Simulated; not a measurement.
K3LuSi2O7

```yaml
crystal:
  lattice:
    - [5.64376, 0.00000, 0.00000]
    - [-2.82188, 4.88764, 0.00000]
    - [0.00000, 0.00000, 13.86947]
  atoms:
    - { symbol: K, position: [0.00000, 0.00000, 0.25000] }
    - { symbol: K, position: [0.00000, 0.00000, 0.75000] }
    - { symbol: K, position: [0.33333, 0.66667, 0.08628] }
    - { symbol: K, position: [0.66667, 0.33333, 0.58628] }
    - { symbol: K, position: [0.33333, 0.66667, 0.41372] }
    - { symbol: K, position: [0.66667, 0.33333, 0.91372] }
    - { symbol: Lu, position: [0.00000, 0.00000, 0.00000] }
    - { symbol: Lu, position: [0.00000, 0.00000, 0.50000] }
    - { symbol: Si, position: [0.66667, 0.33333, 0.13178] }
    - { symbol: Si, position: [0.33333, 0.66667, 0.63178] }
    - { symbol: Si, position: [0.66667, 0.33333, 0.36822] }
    - { symbol: Si, position: [0.33333, 0.66667, 0.86822] }
    - { symbol: O, position: [0.35320, 0.17660, 0.09502] }
    - { symbol: O, position: [0.17660, 0.35320, 0.59502] }
    - { symbol: O, position: [0.82340, 0.17660, 0.09502] }
    - { symbol: O, position: [0.64680, 0.82340, 0.59502] }
    - { symbol: O, position: [0.82340, 0.64680, 0.09502] }
    - { symbol: O, position: [0.17660, 0.82340, 0.59502] }
    - { symbol: O, position: [0.82340, 0.64680, 0.40498] }
    - { symbol: O, position: [0.64680, 0.82340, 0.90498] }
    - { symbol: O, position: [0.82340, 0.17660, 0.40498] }
    - { symbol: O, position: [0.17660, 0.35320, 0.90498] }
    - { symbol: O, position: [0.35320, 0.17660, 0.40498] }
    - { symbol: O, position: [0.17660, 0.82340, 0.90498] }
    - { symbol: O, position: [0.66667, 0.33333, 0.25000] }
    - { symbol: O, position: [0.33333, 0.66667, 0.75000] }
```

Space group P6₃/mmc.

Method: DFT LDA, scalar-relativistic, plane waves, PAW.

In a PAW calculation such maps are meaningful between the atoms, not at the nuclei.

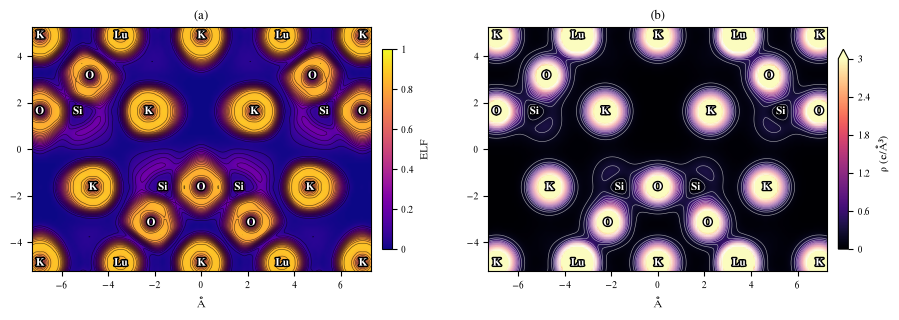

Figure 1. (a) ELF; (b) valence electron density on the (110) plane of the conventional cell.

Q: What do the fields say about this system?

A: The section cuts through K, Lu, Si and O sites. Si–O (1.61 Å): the density is about 1.3 e/Å³ at the midpoint; the ELF peaks at about 0.85 between the atoms. Lu–O (2.17 Å): ρ is about 0.54 e/Å³ halfway; the ELF peaks at about 0.85 in the valence shell of O, 0.6 Å from its nucleus, and drops to about 0.15 between the two atoms (no shared electron pair shows on this line). K–O (2.76 Å): ρ at the midpoint is about 0.12 e/Å³; the ELF is about 0.05 at the midpoint; a closed-shell, largely ionic contact. K–O (2.94 Å): ρ is about 0.09 e/Å³ halfway; the ELF is about 0.05 at the midpoint (a largely ionic contact). Between the atoms the lowest density in this plane is 0.002 e/Å³. The features right at K and Lu lie inside the PAW spheres, where the map follows smoothed inner orbitals and isn't to be read closely.

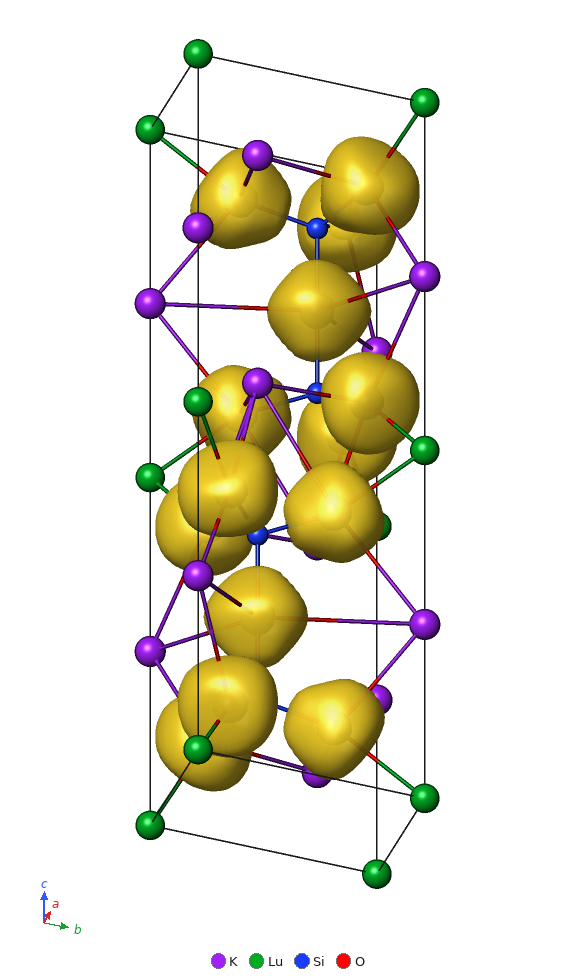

Figure 2. Isosurface of the electron localisation function at 0.65 (yellow), seen at an oblique angle. Only the valence region is drawn (cores and ρ < 0.01 e/Å³ removed). Sticks mark near contacts.

Q: Describe the localisation domains.

A: At this value the surface marks out 14 regions on O in which the atom's valence shell and bonds are merged, counted in one cell of 26 atoms. Regions shared between cells count once.

Q: Does the calculation make it a metal, or give it a gap?

A: It is gapped, with a Kohn–Sham gap of 3.6 eV at the computed k-points, an upper bound to the gap of this method.

Timing: the LDA cell relaxation behind this (26 atoms in its input) took 52 s (wall time) on 8 threads of Intel Xeon Platinum 8259CL (Skylake/Cascade Lake), with a peak memory of 2.4 GiB. Launch command: `dft run input.yaml --threads 8 --pin off --max-ram 22528MiB --backend cpu --events-out ev --progress --plain --runs-dir out`. The host was shared, so the time is rough. The program was a development build.
